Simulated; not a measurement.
Fermi surface of EuBi₂IO₄ (space group P4/mmm, No. 123) from first principles.

Input file:

```yaml
crystal:
  lattice:
    - [3.9321, 0.0, 0.0]
    - [0.0, 3.9321, 0.0]
    - [0.0, 0.0, 9.582]
  atoms:
    - { symbol: Eu, position: [0.0, 0.0, 0.0], spin: 7.0 }
    - { symbol: Bi, position: [0.5, 0.5, 0.7392] }
    - { symbol: Bi, position: [0.5, 0.5, 0.2608] }
    - { symbol: I, position: [0.0, 0.0, 0.5] }
    - { symbol: O, position: [0.5, 0.0, 0.854] }
    - { symbol: O, position: [0.0, 0.5, 0.854] }
    - { symbol: O, position: [0.5, 0.0, 0.146] }
    - { symbol: O, position: [0.0, 0.5, 0.146] }
basis:
  ecutwfc: 420
kpoints:
  mp_grid: { grid: [10, 10, 4] }
hamiltonian:
  xc: pbe
  pseudopotentials: { kind: paw }
scf:
  occupations: { method: gaussian, width: 0.05 }
output:
  forces: true
  eigenvalues: true
  eigenstates:
    nscf_kmesh: { grid: [28, 28, 12] }
    top_band: c6
    de_dk: true
    localisation: true
  stress: true
  populations: true
checkpoint:
  write: ck
  compress: false
  write_wavefunctions: false
  write_every: 100000
magnetization:
  spin_polarized: true
```

Run with:

```sh
dft run input.yaml --threads 2 --pin off --max-ram 5120MiB --backend cpu --events-out ev --progress --plain --runs-dir out
```

The calculation used an electronic-structure code, DFT PBE, scalar-relativistic, plane waves, PAW; levels and slopes on a dense k mesh at the converged density. Collinear spin polarisation. The levels come from a k mesh of 28×28×12 points. Unrelaxed database geometry (residual pressure 4 GPa).

Two bands cross the Fermi level; this is a semimetal: only small electron and hole pockets. The density of states at the Fermi level is 1.5 states/eV per primitive cell. The intraband plasma frequencies along the cartesian axes x, y and z of the cell as given are 0.16, 0.16 and 0.18 eV.

Spin-up band 47: one hole pocket centred at Γ (0.49 % of the zone), only 10 meV deep; mean Fermi speed 0.19 × 10⁵ m/s.
Spin-up band 48: two electron pockets centred at R (each 0.24 % of the zone), only 20 meV deep; mean Fermi speed 0.52 × 10⁵ m/s; weight Eu (89 %) and O (8 %).
A pocket cut by a face of the zone is counted once with the part on the opposite face.
Weights are shares of the states' density in the atoms' Voronoi cells.
The shape of the surface of all these bands changes its kind within 0.05 eV of this level, so small parts may appear, vanish, join or separate.

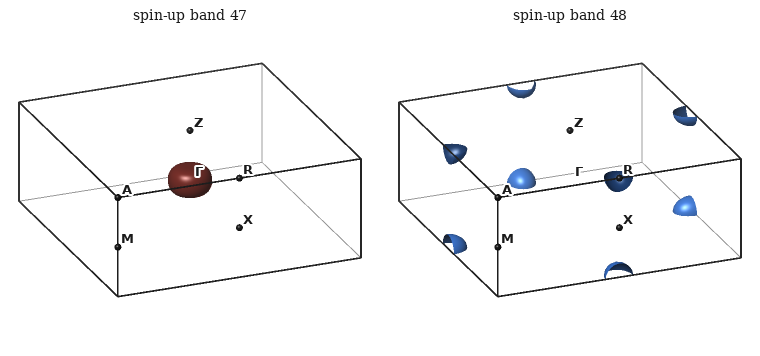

Each panel holds one band. The brighter face of a sheet looks towards empty states.

The f electrons are treated as band states by a semilocal functional, which places them too near the Fermi level in most such compounds. No Hubbard term was used, so a compound that is really a magnetic or Mott insulator can come out metallic. Semilocal functionals overstate band overlaps, so a small overlap like this can be a small gap in truth. The run ends with a net moment of 6.0 μB a cell, the order reached from its starting moments, not necessarily the lowest. Spin-orbit coupling is left out; with Eu, Bi and I it can split, shift or remove sheets. The Fermi level moves by 0.017 eV between the self-consistent and the finer mesh, more than the depth of the shallowest pocket, which is therefore unsettled, and so is the density of states. Necks and pockets thinner than about two mesh steps aren't resolved, so separate pockets may in truth be joined.

Cost: 13 min on 2 threads of Arm Neoverse N1, with other jobs on the host, peak memory 4.7 GiB.
